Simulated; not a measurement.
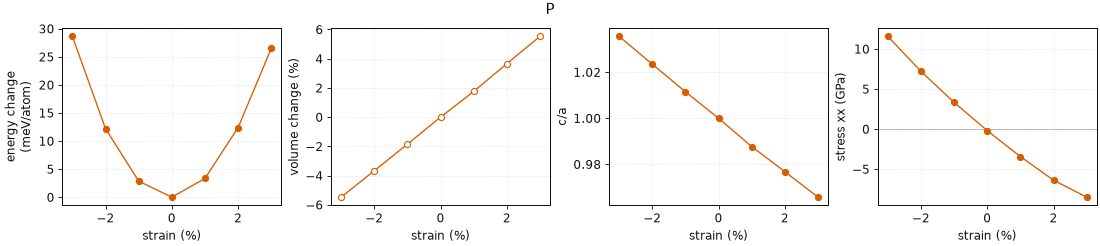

Plotted: energy change, volume change, c/a and stress xx against strain for P, space group Pm-3m (No. 221).

Cell as given: a = 2.437 Å, b = 2.437 Å, c = 2.437 Å, α = 90.00°, β = 90.00°, γ = 90.00°; 1 atom.

Method: energy, stress and cell of a relaxed crystal along a series of strains, atoms and what the cell freedom names relaxed within the symmetry; stress is positive in compression; plane waves with PAW datasets, Γ-centred k mesh; energies extrapolated to zero smearing. Level: r2SCAN, no spin polarisation.

| setting | value |
| --- | --- |
| wave cutoff | 500 eV |
| k mesh | 22×22×22 |
| occupations | Gaussian |
| smearing width | 0.1 eV |
| strain kind | biaxial in the ab plane |
| cell freedom | length and tilt of c free |

The stress yy equals the stress xx.

The numbers behind the figure:

```tsv
strain (%)	energy change (meV/atom)	volume change (%)	c/a	stress xx (GPa)
-3	28.65	-5.48	1.0356	11.58
-2	12.21	-3.67	1.0235	7.21
-1	2.86	-1.85	1.0115	3.33
0	0.00	0.00	1.0000	-0.19
1	3.34	1.76	0.9877	-3.43
2	12.41	3.66	0.9768	-6.38
3	26.52	5.53	0.9657	-8.50
```

Caveats: given cell holds a small stress on this mesh.

Wall-clock times: r2SCAN single point, 6.9 s on one thread of Arm Neoverse V1; r2SCAN cell relaxation (6 runs), 2.1 to 3.5 min each on one thread of AMD EPYC (Zen 3). This isn't a like-for-like benchmark. The hosts were shared with other jobs. The program was a development build.
